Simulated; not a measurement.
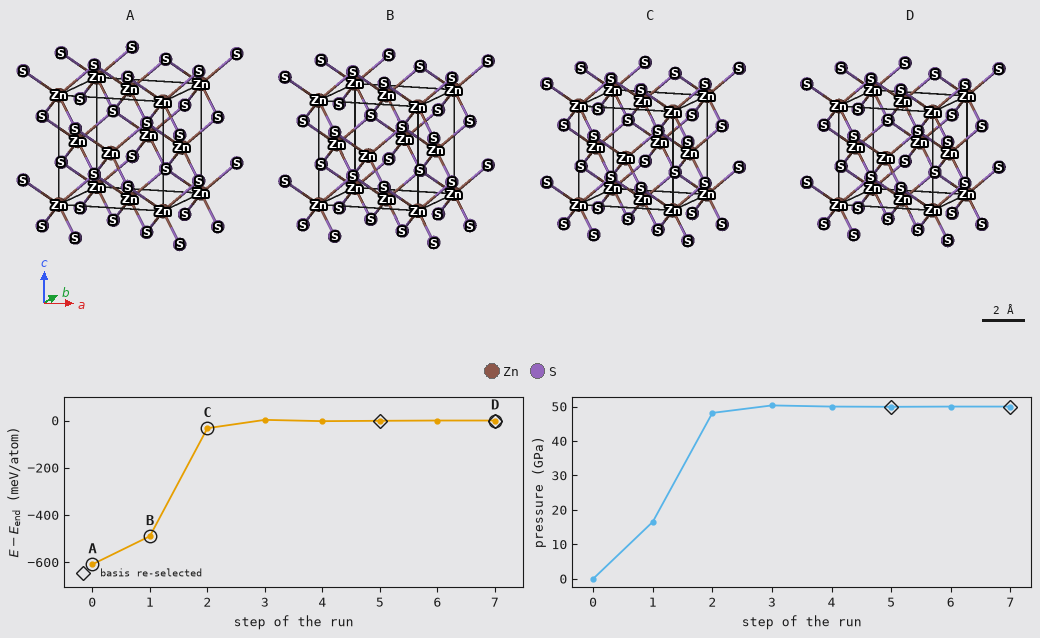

Frames of a relaxation of a crystal of ZnS (set up in F-43m), marked on the history of the run. Style: ball-and-stick. Shown: the conventional cell (4 times the calculation's cell), slightly off an axis. Lengths and directions refer to the drawn axes.

Case: relaxed at 50 GPa.

Theory: DFT PBEsol, scalar-relativistic, plane waves, PAW. Settings: plane-wave cutoff 420 eV; k-point mesh 10 × 10 × 10; occupations fixed; target pressure 50 GPa; no spin polarisation; cell and atoms relaxed; force threshold 0.001 eV/Å; at most 60 steps.

> What happens along the run?

The energy rises by 609 meV per atom in 5 accepted moves (7 points after the start). With the target pressure of 50 GPa, the enthalpy E + pV changes by −1011 meV per atom. All forces vanish by symmetry, so only the cell relaxes. The pressure goes from 0.00 to 50.00 GPa. At 2 points the geometry stayed and the basis and grid were re-selected for the new cell (energy shift of 1.5 meV per atom at most each time). No atom moves by more than 0.005 Å relative to the cell. Cell: a = b = c 5.357 → 4.823 Å (−10.0 %). Volume −27.0 %. Among the contacts that change: S–Zn 2.319 → 2.088 Å. The space group stays F-43m (No. 216). Cost: 19 s on 1 thread of Intel(R) Xeon(R) 6975P-C (Granite Rapids), on a shared host, peak memory 0.36 GiB. Energy changes below include the shifts from bases selected anew. From step 0 to 1: volume −13.9 %, energy +119 meV per atom. From step 1 to 2: volume −14.6 %, energy +457 meV per atom. From step 2 to 7: volume −0.7 %, energy +32.4 meV per atom.

| step | E − E(0), meV/atom | pressure, GPa | volume, Å³/atom | note |
| --- | --- | --- | --- | --- |
| 0 | 0.00 | 0.00 | 19.211 |  |
| 1 | 119.25 | 16.53 | 16.536 |  |
| 2 | 576.33 | 48.16 | 14.122 |  |
| 3 | 611.57 | 50.33 | 14.007 |  |
| 4 | 606.10 | 50.00 | 14.025 |  |
| 5 | 607.61 | 49.93 | 14.025 | same geometry, new basis |
| 6 | 608.77 | 50.00 | 14.021 |  |
| 7 | 608.77 | 50.00 | 14.021 | same geometry, new basis |
